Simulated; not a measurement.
## Electronic structure of P in real space

The calculation's input:

```
crystal:
  lattice:
    - [4.5368421904, -0.192622551, 0.2363343677]
    - [-0.192622551, 4.0635325194, 0.2563742914]
    - [0.24214718, 0.26268, 4.43149916]
  atoms:
    - { symbol: P, position: [0.0, 0.0, 0.0] }
basis:
  ecutwfc: 420
kpoints:
  mp_grid: { grid: [8, 10, 8] }
hamiltonian:
  xc: pbesol
scf:
  occupations: { method: gaussian, width: 0.1 }
output:
  forces: true
  stress: true
  eigenvalues: true
  populations: true
  write_density: true
  write_potential: true
  elf: true
  volumetric_format: npy
```

Run with:

```sh
dft run input.yaml --threads 1 --pin off --max-ram 1331MiB --backend cpu --events-out ev --progress --plain --runs-dir out
```

Below, planes, directions and counts refer to the conventional cell (a = 4.08 Å, b = 4.45 Å, c = 4.55 Å, α = 95.95°, β = 94.94°, γ = 96.84°).

Space group P-1; changed on purpose from its base cell (strained and moved within a subgroup); computed pressure about −4 GPa in this cell; computed without spin polarisation.

Theory: DFT PBEsol, scalar-relativistic, plane waves, PAW.

The density is the valence pseudo-density of a PAW calculation; it isn't the true density close to the nuclei.

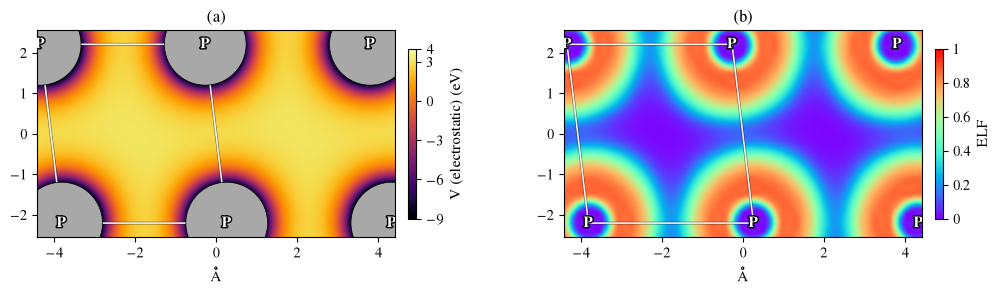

Figure 1. (a) electrostatic potential energy of an electron; (b) ELF on the (001) plane of the conventional cell. Grey discs cover the atomic cores in the potential map.

Describe what can be read from this map.

Answer. The plane passes through P nuclei.
P–P (4.08 Å): the ELF is about 0.20 at the midpoint: no shared electron pair shows on this line.
Outside the cores the potential energy rises away from the atoms and is highest about 2.8 Å from the nearest atoms; its zero is arbitrary.

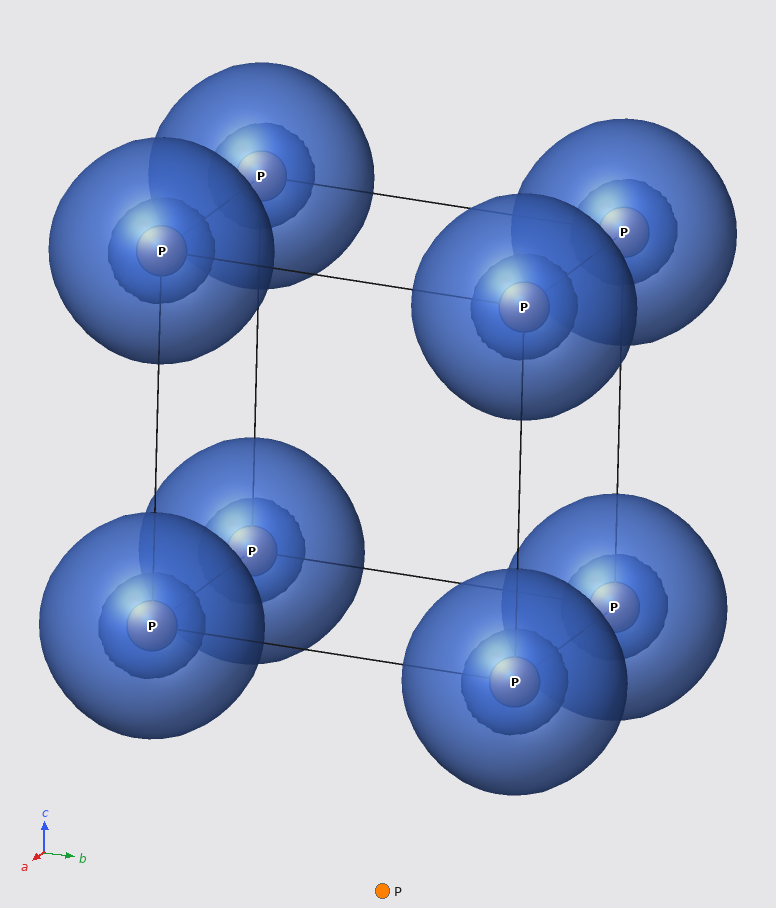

Figure 2. Isosurface of the ELF at 0.75 (blue), seen slightly off an axis. Only the valence region is drawn (cores and ρ < 0.01 e/Å³ removed).

Identify the bonds, lone pairs and shells in this picture.

Answer. The ELF exceeds this value in one region wrapped around P (its valence shell), counted in one cell of 1 atoms. Any copies at cell faces, edges or corners count once.

Does the calculation make it a metal, or give it a gap?

Answer. It has no gap at the Fermi level at this level of theory.

Run time: the PBEsol single point behind this took 29 s of wall time on one thread (processor not recorded). The program was a development build.
